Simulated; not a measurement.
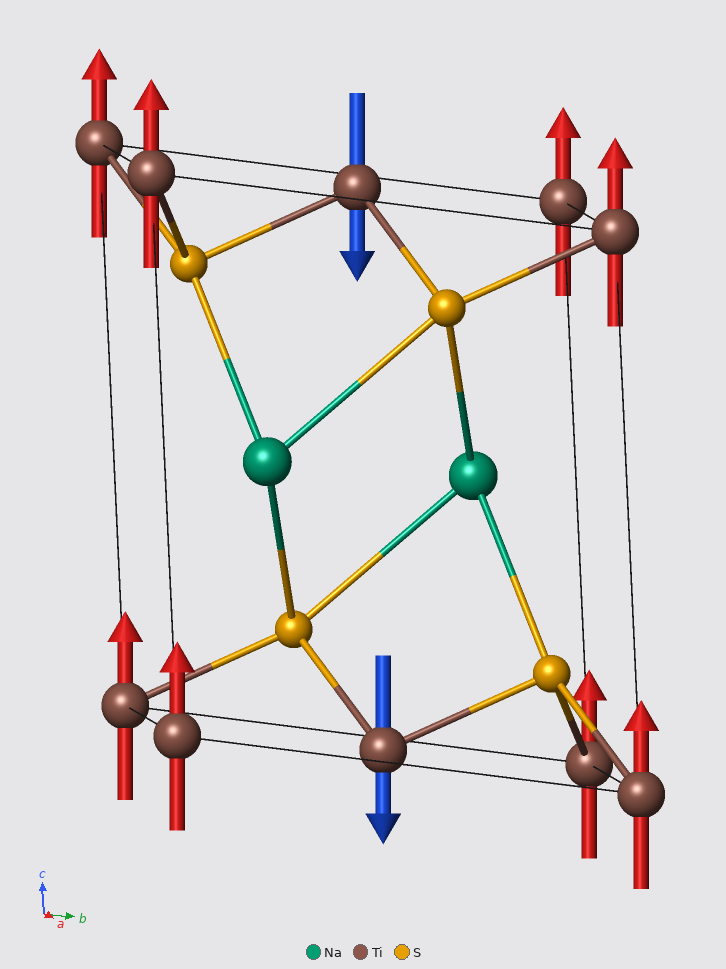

Drawn in the ball-and-stick manner and seen slightly off an axis. The frame is the cell (the run's own, in a reduced setting); atoms at its boundary are shown with their periodic copies. Arrows are the site magnetic moments above 0.25 μB (those induced on non-metal atoms are left out); longer means larger, and red and blue are up and down (without spin-orbit coupling the axis itself is arbitrary).

This is the lowest state found for NaTiS₂. The calculation: DFT, PAW plane waves, r2SCAN+U, with wavefunction cutoff 500 eV, k-points about 0.35 Å⁻¹ apart, cold smearing of 0.013 eV, U = 7.03 eV and J = 0.86 eV on Ti d, collinear spins.

### What is the magnetic arrangement?

Antiferromagnetic (within this cell). Site moments: 1 Ti +0.8 μB and 1 Ti −0.8 μB. The net spin moment of the whole cell is 0.0 μB.

Origin: a structure as deposited in the Crystallography Open Database, scaled to 98.4 % of the listed volume; unrelaxed. It was run through an electronic-structure code as a DFT input.

At this level of theory the cell isn't at rest (compressed, at 24 GPa and force components up to 4.3 eV/Å), so its distances can differ from those at equilibrium, the more so the softer the solid, and its magnetic state may change on relaxation.

Run time: the run behind this (8 atoms in its input) took 17 min of wall time on one thread (processor not recorded). The program was a development build.
